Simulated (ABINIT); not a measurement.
# Band-structure run, with input and output: GaSe (part 1 of 3)

System: GaSe (R3m, 4 atoms in the cell).
Method: Kohn-Sham DFT of a periodic cell, AM05, JTH PAW PBE v2.0, no spin polarisation (ABINIT 10.8.3).

The structure derives from a Materials Project entry.

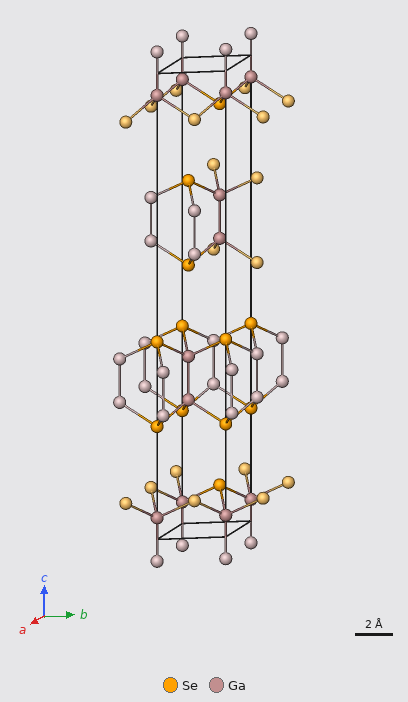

**Figure 1.** The structure as given in the input (ball-and-stick view of the cell 3 times as large as that of the calculation, set on its symmetry axes, seen slightly off an axis; neighbours outside the cell are drawn fainter). An atom can appear more than once, as a periodic image.

### Input
```
ndtset 2

pp_dirpath "./"
pseudos "Se.GGA_PBE-JTH.xml, Ga.GGA_PBE-JTH.xml"

acell 16.957059592 16.957059592 16.957059592
rprim
     0.2103008340     0.1214172431     0.9700677359
    -0.2103008340     0.1214172431     0.9700677359
     0.0000000000    -0.2428344862     0.9700677359
ntypat 2
znucl 34 31
natom 4
typat 1 1 2 2
xred
     0.5759746700     0.5759746700     0.5759746700
     0.7576723700     0.7576723700     0.7576723700
     0.9535395200     0.9535395200     0.9535395200
     0.0468134400     0.0468134400     0.0468134400

ecut 544.227725 eV
pawecutdg 40.0
pawxcdev 0

ixc -120135

occopt 3
tsmear 0.00183747

nstep 100

iomode 3
prtwf 0
prteig 0
prtebands 0
enunit 1
prtden1 1
prtvha1 1
prtvclmb1 1
prtpot1 1

kptopt1 1
ngkpt1 8 8 8
nshiftk1 1
shiftk1 0.0 0.0 0.0
nband1 23
tolvrs1 1.0e-9

iscf2 -2
getden2 1
nband2 29
nbdbuf2 4
tolwfr2 1.0e-11
kptopt2 -2
ndivsm2 6
prteig2 1
prtvol2 -3
kptbounds2
     0.0000000000     0.0000000000     0.0000000000
     0.5000000000     0.0000000000     0.0000000000
     0.5000000000     0.1771106304    -0.1771106304
```

Command:
```bash
abinit run.abi > log 2>&1
```

### What the program printed
```
.Version 10.8.3 of ABINIT
 DATASET    1 : space group R3 m (#160); Bravais hR (rhombohedral)
================================================================================
 Values of the parameters that define the memory need for DATASET  1.
     intxc =       0    ionmov =       0      iscf =      17    lmnmax =      18
     lnmax =       6     mgfft =      72  mpssoang =       3    mqgrid =    3001
     natom =       4  nloc_mem =       2    nspden =       1   nspinor =       1
    nsppol =       1      nsym =       6    n1xccc =       1    ntypat =       2
    occopt =       3   xclevel =       2
       mpw =        3121          nfft =      373248          nkpt =          65
 PAW method is used; the additional fine FFT grid is defined by:
   mgfftf=       100    nfftf =   1000000
================================================================================
================================================================================

 DATASET    2 : space group R3 m (#160); Bravais hR (rhombohedral)
================================================================================
 Values of the parameters that define the memory need for DATASET  2.
     intxc =       0    ionmov =       0      iscf =      -2    lmnmax =      18
     lnmax =       6     mgfft =      72  mpssoang =       3    mqgrid =    3001
     natom =       4  nloc_mem =       2    nspden =       1   nspinor =       1
    nsppol =       1      nsym =       6    n1xccc =       1    ntypat =       2
    occopt =       3   xclevel =       2
       mpw =        3112          nfft =      373248          nkpt =          17
 PAW method is used; the additional fine FFT grid is defined by:
   mgfftf=       100    nfftf =   1000000
================================================================================
================================================================================

--------------------------------------------------------------------------------
------------- Echo of variables that govern the present computation ------------
--------------------------------------------------------------------------------
 -outvars: echo values of preprocessed input variables --------
            acell      1.6957059592E+01  1.6957059592E+01  1.6957059592E+01 Bohr
              amu      7.89600000E+01  6.97230000E+01
             ecut      2.00000000E+01 Hartree
           enunit           1
           getden1          0
           getden2          1
             iscf1         17
             iscf2         -2
              ixc     -120135
           jdtset        1    2
           kptopt1          1
           kptopt2         -2
         kptrlatt        8    0    0      0    8    0      0    0    8
          kptrlen1     5.70573404E+01
          kptrlen2     3.00000000E+01
            natom           4
            nband1         23
            nband2         29
           nbdbuf1          0
           nbdbuf2          4
           ndtset           2
           ndivsm1          0
           ndivsm2          6
            ngfft          72      72      72
          ngfftdg         100     100     100
             nkpt1         65
             nkpt2         17
            nstep         100
             nsym           6
           ntypat           2
           occopt           3
        pawecutdg      4.00000000E+01 Hartree
         pawxcdev           0
        prtebands           0
           prteig1          0
           prteig2          1
           prtpot1          1
           prtpot2          0
         prtvclmb1          1
         prtvclmb2          0
           prtvha1          1
           prtvha2          0
           prtvol1          0
           prtvol2         -3
            prtwf           0
            rprim      2.1030083400E-01  1.2141724310E-01  9.7006773590E-01
                      -2.1030083400E-01  1.2141724310E-01  9.7006773590E-01
                       0.0000000000E+00 -2.4283448620E-01  9.7006773590E-01
           shiftk1     0.00000000E+00  0.00000000E+00  0.00000000E+00
           shiftk2     5.00000000E-01  5.00000000E-01  5.00000000E-01
          spgroup         160
           tolvrs1     1.00000000E-09
           tolvrs2     0.00000000E+00
           tolwfr1     0.00000000E+00
           tolwfr2     1.00000000E-11
           tsmear      1.83747000E-03 Hartree
            typat      1  1  2  2
           useylm           1
           xangst     -8.8507315322E-17 -1.1065719635E-16  1.5041057750E+01
                       1.1456841139E-16  8.0783140278E-17  1.9785928907E+01
                      -9.7344651589E-17 -8.0885826971E-17  2.4900822440E+01
                       1.7049905007E-17  1.9200948306E-18  1.2224906601E+00
            xcart     -1.6725458610E-16 -2.0911179495E-16  2.8423479792E+01
                       2.1650292021E-16  1.5265801072E-16  3.7389986782E+01
                      -1.8395473133E-16 -1.5285206044E-16  4.7055734721E+01
                       3.2219650936E-17  3.6284533656E-18  2.3101725391E+00
             xred      5.7597467000E-01  5.7597467000E-01  5.7597467000E-01
                       7.5767237000E-01  7.5767237000E-01  7.5767237000E-01
                       9.5353952000E-01  9.5353952000E-01  9.5353952000E-01
                       4.6813440000E-02  4.6813440000E-02  4.6813440000E-02
            znucl       34.00000   31.00000

================================================================================

 chkinp: Checking input parameters for consistency, jdtset=   1.

 chkinp: Checking input parameters for consistency, jdtset=   2.

================================================================================
== DATASET  1 ==================================================================

--- !DatasetInfo
iteration_state: {dtset: 1, }
dimensions: {natom: 4, nkpt: 65, mband: 23, nsppol: 1, nspinor: 1, nspden: 1, mpw: 3121, }
cutoff_energies: {ecut:  20.0, pawecutdg:  40.0, }
electrons: {nelect:   3.80000000E+01, charge:   0.00000000E+00, occopt:   3.00000000E+00, tsmear:   1.83747000E-03, }
meta: {optdriver: 0, ionmov: 0, optcell: 0, iscf: 17, paral_kgb: 0, }
...

 Real(R)+Recip(G) space primitive vectors, cartesian coordinates (Bohr,Bohr^-1):
 R(1)=  3.5660838  2.0588794 16.4494964  G(1)=  0.1402098  0.0809502  0.0202640
 R(2)= -3.5660838  2.0588794 16.4494964  G(2)= -0.1402098  0.0809502  0.0202640
 R(3)=  0.0000000 -4.1177589 16.4494964  G(3)=  0.0000000 -0.1619004  0.0202640
 Unit cell volume ucvol=  7.2464669E+02 bohr^3
 Angles (23,13,12)=  2.42799649E+01  2.42799649E+01  2.42799649E+01 degrees

 Coarse grid specifications (used for wave-functions):

 getcut: wavevector=  0.0000  0.0000  0.0000  ngfft=  72  72  72
         ecut(hartree)=     20.000   => boxcut(ratio)=   2.10934

 Fine grid specifications (used for densities):

 getcut: wavevector=  0.0000  0.0000  0.0000  ngfft= 100 100 100
         ecut(hartree)=     40.000   => boxcut(ratio)=   2.07195

--- Pseudopotential description ------------------------------------------------
- pspini: atom type   1  psp file is ./Se.GGA_PBE-JTH.xml
 Pseudopotential format is: paw10
 basis_size (lnmax)=  4 (lmn_size=  8), orbitals=   0   0   1   1
 Spheres core radius: rc_sph= 2.21132333
 Shapefunction is BESSEL type: shapef(r,l)=aa(1,l)*jl(q(1,l)*r)+aa(2,l)*jl(q(2,l)*r)
 Radius for shape functions =  2.00656599
 Compensation charge density is not taken into account in XC energy/potential

- pspini: atom type   2  psp file is ./Ga.GGA_PBE-JTH.xml
 Pseudopotential format is: paw10
 basis_size (lnmax)=  6 (lmn_size= 18), orbitals=   0   0   1   1   2   2
 Spheres core radius: rc_sph= 2.10359248
 Shapefunction is BESSEL type: shapef(r,l)=aa(1,l)*jl(q(1,l)*r)+aa(2,l)*jl(q(2,l)*r)
 Radius for shape functions =  1.80829011
 Compensation charge density is not taken into account in XC energy/potential

   4.16576358E+03                                ecore*ucvol(ha*bohr**3)
--------------------------------------------------------------------------------

================================================================================

--- !BeginCycle
iteration_state: {dtset: 1, }
solver: {iscf: 17, nstep: 100, nline: 4, wfoptalg: 10, }
tolerances: {tolvrs: 1.00E-09, }
...

     iter   Etot(hartree)      deltaE(h)  residm     nres2
 ETOT  1  -177.24762062062    -1.772E+02 6.138E-02 1.976E+01
 ETOT  2  -177.32941797487    -8.180E-02 1.333E-02 2.774E+00
 ETOT  3  -177.32866265999     7.553E-04 5.938E-04 3.333E-01
 ETOT  4  -177.32875101126    -8.835E-05 7.132E-04 4.225E-02
 ETOT  5  -177.32879035759    -3.935E-05 2.435E-04 1.526E-02
 ETOT  6  -177.32883428545    -4.393E-05 1.242E-04 5.426E-03
 ETOT  7  -177.32885473867    -2.045E-05 1.546E-04 1.055E-03
 ETOT  8  -177.32885854849    -3.810E-06 8.614E-05 5.061E-04
 ETOT  9  -177.32886139345    -2.845E-06 6.512E-05 1.018E-04
 ETOT 10  -177.32886200462    -6.112E-07 4.610E-05 4.191E-05
 ETOT 11  -177.32886222009    -2.155E-07 2.703E-05 7.530E-06
 ETOT 12  -177.32886225840    -3.831E-08 3.263E-05 1.256E-06
 ETOT 13  -177.32886226246    -4.060E-09 2.561E-05 1.249E-06
 ETOT 14  -177.32886226261    -1.546E-10 2.941E-05 1.331E-07
 ETOT 15  -177.32886226261     5.656E-12 2.135E-05 3.657E-08
 ETOT 16  -177.32886226261    -6.736E-12 2.336E-05 7.164E-09
 ETOT 17  -177.32886226264    -2.714E-11 1.589E-05 1.625E-09
 ETOT 18  -177.32886226264    -2.018E-12 1.676E-05 3.527E-10

 At SCF step   18       nres2   =  3.53E-10 < tolvrs=  1.00E-09 =>converged.

 Cartesian components of stress tensor (hartree/bohr^3)
  sigma(1 1)=  1.18602334E-05  sigma(3 2)=  0.00000000E+00
  sigma(2 2)=  1.18602361E-05  sigma(3 1)=  0.00000000E+00
  sigma(3 3)= -9.51801944E-06  sigma(2 1)=  0.00000000E+00

--- !ResultsGS
iteration_state: {dtset: 1, }
comment   : Summary of ground state results
lattice_vectors:
- [  3.5660838,   2.0588794,  16.4494964, ]
- [ -3.5660838,   2.0588794,  16.4494964, ]
- [  0.0000000,  -4.1177589,  16.4494964, ]
lattice_lengths: [  16.95706,   16.95706,   16.95706, ]
lattice_angles: [ 24.280,  24.280,  24.280, ] # degrees, (23, 13, 12)
lattice_volume:   7.2464669E+02
convergence: {deltae: -2.018E-12, res2:  3.527E-10, residm:  1.676E-05, diffor: null, }
etotal    :  -1.77328862E+02
entropy   :   0.00000000E+00
fermie    :   6.31327119E-02
cartesian_stress_tensor: # hartree/bohr^3
- [  1.18602334E-05,   0.00000000E+00,   0.00000000E+00, ]
- [  0.00000000E+00,   1.18602361E-05,   0.00000000E+00, ]
- [  0.00000000E+00,   0.00000000E+00,  -9.51801944E-06, ]
pressure_GPa:  -1.3928E-01
xred      :
- [  5.7597E-01,   5.7597E-01,   5.7597E-01, Se]
- [  7.5767E-01,   7.5767E-01,   7.5767E-01, Se]
- [  9.5354E-01,   9.5354E-01,   9.5354E-01, Ga]
- [  4.6813E-02,   4.6813E-02,   4.6813E-02, Ga]
cartesian_forces: # hartree/bohr
- [  1.16178734E-21,  -2.47829259E-19,  -4.33638585E-04, ]
- [ -2.12625953E-20,  -2.95750616E-20,   5.74313395E-04, ]
- [ -1.89712903E-20,  -9.38985664E-20,   5.98294642E-04, ]
- [  3.90720982E-20,   3.71302887E-19,  -7.38969453E-04, ]
force_length_stats: {min:   4.33638585E-04, max:   7.38969453E-04, mean:   5.86304019E-04, }
...

 Integrated electronic density in atomic spheres:
 ------------------------------------------------
 Atom  Sphere_radius  Integrated_density
    1        2.21132          3.96661170
    2        2.21132          3.96405657
    3        2.10359         11.03925668
    4        2.10359         11.03887386

================================================================================

 ----iterations are completed or convergence reached----

 Mean square residual over all n,k,spin=   19.581E-09; max=  16.755E-06
 reduced coordinates (array xred) for    4 atoms
       0.575974670000      0.575974670000      0.575974670000
       0.757672370000      0.757672370000      0.757672370000
       0.953539520000      0.953539520000      0.953539520000
       0.046813440000      0.046813440000      0.046813440000
 rms dE/dt=  9.8076E-03; max dE/dt=  1.2125E-02; dE/dt below (all hartree)
    1       0.007102006635      0.007102006635      0.007102006635
    2      -0.009478295841     -0.009478295841     -0.009478295841
    3      -0.009872775279     -0.009872775279     -0.009872775279
    4       0.012124545650      0.012124545650      0.012124545650

 cartesian coordinates (angstrom) at end:
    1     -0.00000000000000    -0.00000000000000    15.04105775040074
    2      0.00000000000000     0.00000000000000    19.78592890734760
    3     -0.00000000000000    -0.00000000000000    24.90082244000314
    4      0.00000000000000     0.00000000000000     1.22249066010997
```

The AM05 band structure behind this (4 atoms in its input) took 15 min of wall time on one thread of Arm Neoverse V2. The host was shared with other jobs.
